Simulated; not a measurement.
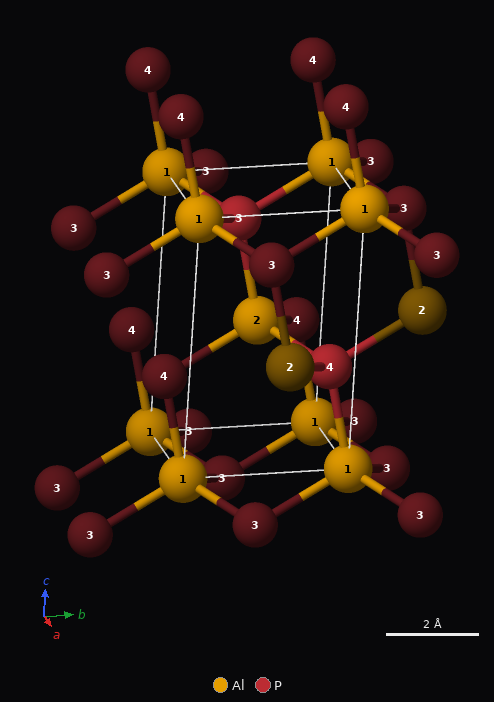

*The input geometry (ball-and-stick view of the cell of the calculation, seen slightly off an axis; neighbours outside the cell are drawn fainter; atoms are numbered from 1 in the order of the input).*

Near neighbours in the crystal (not all of them lie inside the picture): Al has 4 P at 2.38 Å; P has 4 Al at 2.38 Å.

# Run report: AlP, single-point calculation

The run: single-point calculation of AlP (F-43m, 4 atoms in the cell). Method and program: DFT, PBE, plane waves, PAW, no spin polarisation.

The structure derives from an entry of the Crystallography Open Database. Some settings of this run were made unusual or wrong on purpose. Figures and captions count atoms from 1; the log counts them from 0 in places.

The input
```yaml
crystal:
  lattice:
    - [0.0, -2.7534005734, -2.7534005734]
    - [-2.7534005734, 0.0, -2.7534005734]
    - [2.7534005734, 2.7534005734, -5.5068011467]
  atoms:
    - { symbol: Al, position: [0.0, 0.0, 0.0] }
    - { symbol: Al, position: [0.5, 0.5, 0.5] }
    - { symbol: P, position: [0.375, 0.375, 0.875] }
    - { symbol: P, position: [0.875, 0.875, 0.375] }
basis:
  ecutwfc: 420
  ecutrho_ratio: 2
kpoints:
  mp_grid: { grid: [6, 6, 6] }
hamiltonian:
  xc: pbe
scf:
  occupations: { method: gaussian, width: 0.05 }
  max_iter: 60
output:
  forces: true
  eigenvalues: true
  stress: true
```

Machine: 1 thread of Arm Neoverse V2, 112 GiB of memory available, shared host.

Launch command:
```bash
dft run input.yaml --threads 1 --pin off --max-ram 2560MiB --backend cpu --events-out ev --progress --plain --runs-dir out
```

What the program printed
```
Warning: basis.ecutrho_ratio = 2 (ecutrho = 840 eV) is below the records' recommended 1680 eV
settings of this run that can trade accuracy for cost: basis.ecutrho_ratio < 4. Do not mix this run's numbers with those of runs without the same settings; the input reference describes each key
Engine: dft, aarch64-unknown-linux-gnu
Pseudopotentials: kind: paw
Pseudopotential: Al, paw, valence charge 3, recommended cutoff 420 eV (normal), Al.paw
Pseudopotential: P, paw, valence charge 5, recommended cutoff 420 eV (normal), P.paw
Functional definition: PBE
  parameter kappa = 0.804
  parameter beta = 0.06672455060314922
  exchange = pbe_x(kappa = kappa, mu = beta*pi^2/3)
  correlation = pbe_c(beta = beta)
Crystal: 4 atoms, lattice volume = 83.496 Å³
Basis set: ecut = 420 eV, 1665 PW (Γ), exchange–correlation on 48×48×80 points (8 copies of the dense FFT grid, shifted against one another)
Bands: 12, of which v1, the nominal top of the filled ones, is band 8 counted from 1 (7 counted from 0)
Symmetry: 12 space group operations
Space group: F-43m (ITA 216), of the structure as read, at distance tolerance 4.4e-5 Å
k-points: 32 of 216 (time reversal used)
Non-local potential: Al, projectors of the file, l = 0: 2, l = 1: 2, l = 2: 1
Non-local potential: P, projectors of the file, l = 0: 2, l = 1: 2, l = 2: 2
PAW form: soft (Blöchl's): semilocal exchange-correlation on the pseudo side does not see the compensation charge
PAW one-centre angular grid: Al, 110 points (default); XC on 64 Gauss nodes
PAW one-centre angular grid: P, 110 points (default); XC on 64 Gauss nodes
Initial density: superposition of atomic densities (neutral atoms: chi_scale 0, normalization atom), corrected by the library's trained network
Initial wavefunctions: pseudopotential atomic-orbital guess
Functional: x = pbe(κ = 0.804, μ = 0.2195149727645171), c = pbe(β = 0.06672455060314922)
SCF iter   1: F=—  HF=-2588.881548 eV  |F-HF|=—  |Δ(HF+E_count)|=         —  Δρ=1.30e-3  dr2=2.47e-3  ethr=1.77e-3  ⟨swp⟩=7.1  Hψ=3075  notcnv=0
preconditioner: auto → none  [insulator: Δε(μ)=1.614 eV  Ē_g=8.413 eV  σ=0.050 eV  W_gap=1.00  n_scr=16 (ndim 8)  ℏωp=16.3 eV  f_vac=0.000  D(μ)=0.00/eV (n_scr^D=0)  ε∞_Penn≈4.7]
SCF iter   2: F=—  HF=-2588.880879 eV  |F-HF|=—  |Δ(HF+E_count)|=   6.70e-4  Δρ=4.07e-4  dr2=1.06e-4  ethr=1.55e-5  ⟨swp⟩=2.8  Hψ=963  notcnv=0
SCF iter   3: F=—  HF=-2588.880959 eV  |F-HF|=—  |Δ(HF+E_count)|=   7.97e-5  Δρ=1.79e-4  dr2=2.10e-5  ethr=6.62e-7  ⟨swp⟩=2.4  Hψ=629  notcnv=0
SCF iter   4: F=—  HF=-2588.881273 eV  |F-HF|=—  |Δ(HF+E_count)|=   3.15e-4  Δρ=1.56e-5  dr2=1.19e-7  ethr=1.31e-7  ⟨swp⟩=2.5  Hψ=660  notcnv=0
iter 5 did not close the SCF: its close was put off for the readings that it lacked (scf_convergence_deferred on its scf_iter line)
SCF iter   5: F=-2588.881274 eV  HF=-2588.881274 eV  |F-HF|=2.14e-11  |Δ(HF+E_count)|=   1.87e-7  Δρ=2.10e-6  dr2=4.44e-9  ethr=7.46e-10  ⟨swp⟩=2.1  Hψ=658  notcnv=0
SCF iter   6: F=-2588.881274 eV  HF=-2588.881274 eV  |F-HF|=1.18e-10  |Δ(HF+E_count)|=  9.39e-10  Δρ=5.42e-7  dr2=2.10e-10  ethr=2.77e-11  ⟨swp⟩=3.5  Hψ=2100  notcnv=0
SCF 1 converged in 6 iterations: F = -2588.881274 eV  dr2 = 2.10e-10
  greatest PAW one-centre occupation: 0.780 electrons in one spin orbital (limit 2), on the P atom at site 3 (counted from 0), in its partial waves of l = 0
```

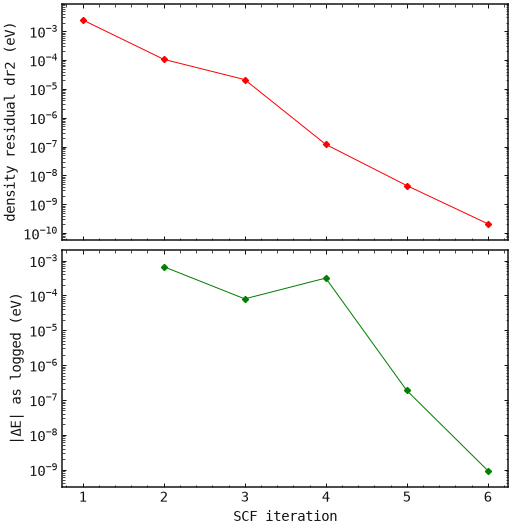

*Convergence of the self-consistent field: density residual dr2 and size of the energy change against the SCF iteration.*

The residual falls at every step.

```
SCF converged after 6 iterations
Free energy (F): -2588.881274 eV
Harris-Foulkes:  -2588.881274 eV  (|F-HF|=1.18e-10)
Internal energy: -2588.881274 eV  (E = F + TS)
E sigma→0 (E₀):  -2588.881274 eV
Fermi energy:    5.617982 eV
--- Per-component energies (eV) ---
  E_band       = 6.776683
  E_kinetic    = 186.294047
  E_local      = -168.234209  (includes V_loc(G=0)·N_el)
  E_nonlocal   = 88.862292
  E_hartree    = 50.938400
  E_xc         = -202.534619
  E_vxc        = -179.415967  (∫ρ·V_xc dr)
  E_paw        = -2073.676186  (= ΣΔE_a)
  E_vpaw       = -22.606323  (= ΣTr[D̂ρ^β])
  E_aug_tail   = 0.000069  (compensation charges beyond the density's cutoff)
  E_ewald      = -470.531067
  E_smearing   = -0.000000  (= −TS)
  E_closure    = 0.000000  (closes the sum)
  Σ components = -2588.881274   (vs F -2588.881274, Δ=0.00e0)
--- Forces (eV/Å), atoms counted from 1 ---
  atom   1  Al    -0.00078714    -0.00078714     0.00078714
  atom   2  Al    -0.00078714    -0.00078714     0.00078714
  atom   3  P      0.00077558     0.00077558    -0.00077558
  atom   4  P      0.00077558     0.00077558    -0.00077558
  max |Σ_I F_I| component: 2.31e-5 eV/Å
--- Stress (GPa, compression-positive) ---
        0.065361      -0.029835       0.029835
       -0.029835       0.065361       0.029835
        0.029835       0.029835       0.065361
  P = ⅓ Tr σ = 0.0654 GPa (0.654 kbar)
--- Band table (eV; the first three rows and the last of 32) ---
  k-point 0: bands = ["-6.5522", "-4.9368", "-0.6082", "4.0565", "4.0565", "4.8029", "4.8030", "4.8030", "7.5242", "7.8922", "9.3287", "9.3288"]
  k-point 1: bands = ["-6.4773", "-5.1080", "-0.2871", "4.0942", "4.0942", "4.1737", "4.7347", "4.7347", "7.5846", "8.2584", "9.4559", "9.4635"]
  k-point 2: bands = ["-6.2583", "-5.4967", "0.5448", "2.9524", "4.2036", "4.2036", "4.5670", "4.5670", "7.7604", "8.3075", "9.7529", "9.7529"]
  k-point 31: bands = ["-4.4586", "-4.4586", "-0.0631", "-0.0631", "1.5523", "1.5523", "3.1456", "3.1456", "8.0823", "8.0823", "10.6516", "10.6516"]
settings of this run that can trade accuracy for cost: basis.ecutrho_ratio < 4. Do not mix this run's numbers with those of runs without the same settings; the input reference describes each key
```

Outcome

| quantity | value |
| --- | --- |
| outcome | converged |
| space group (tolerance 0.01 Å) | F-43m (216) |
| electrons treated | 16 |
| free energy | −2588.8813 eV |
| Fermi energy | 5.618 eV |
| gap on the k-point mesh | 1.63 eV |
| pressure | 0.07 GPa |
| largest force (length of the vector) | 0.001 eV/Å |
| wall time | 3.3 s |
| peak memory | 0.31 GiB |

Notes

The input was spoiled on purpose: a density cutoff below the usual four times the waves' (`basis.ecutrho_ratio`). It hardly changed the energy here: the run converged to that of the sound run within 1 meV per atom. Warnings of the run: the cutoff is below the recommended one.
